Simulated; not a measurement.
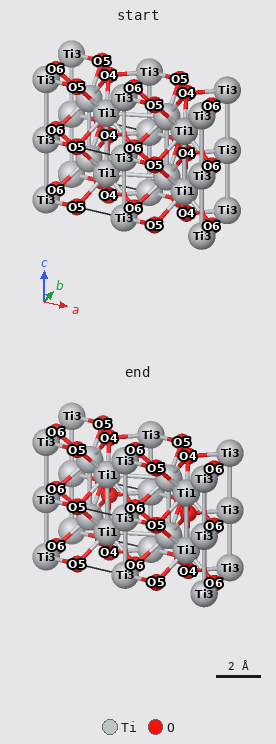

The structure of crystalline TiO (set up in P-62m) before (top) and after (bottom) a relaxation, at one scale.

A ball-and-stick model of the cell of the calculation, repeated 2 × 1 × 2 with one cell outlined, seen slightly off an axis.

Case: relaxed kmesh: [3, 3, 2] Gamma-centred.

Method: DFT r2SCAN, scalar-relativistic, plane waves, PAW. Settings: plane-wave cutoff 500 eV; k-point mesh 3 × 3 × 2; occupations gaussian; smearing width 0.1 eV; no spin polarisation; cell and atoms relaxed; force threshold 0.01 eV/Å; at most 60 steps.

### Summarise the run.

Over 5 accepted moves (6 points after the start) the energy falls by 28.9 meV per atom. The largest force component goes from 0.19 to 0.00026 eV/Å. Pressure: −3.66 GPa at the start and 0.00 GPa at the end. At 1 point the geometry stayed and the basis and grid were re-selected for the new cell (energy shift of 0.3 meV per atom at most each time). The largest moves relative to the cell, 0.009 Å, are those of O atoms. Ti stays in place. The volume changes by −2.0 %, with a = b 4.989 → 5.062 Å (+1.5 %), c 2.873 → 2.736 Å (−4.8 %). Some distances before and after: Ti–Ti 2.873 → 2.736 Å, Ti–Ti 2.880 → 2.922 Å, O–Ti 1.968 → 2.005 Å, O–Ti 2.101 → 2.069 Å. Among the angles between lasting bonds that change: Ti–O–Ti 86.3° → 82.8°, Ti–O–Ti 86.5° → 89.8°. The space group stays P-62m (No. 189). Cost: 10 s on 1 thread of AMD EPYC 9R45 96-Core Processor (Zen 5) (shared host), peak memory 0.55 GiB.

Limits of the set-up: the k-point mesh may be coarse for a cell with partly filled bands.
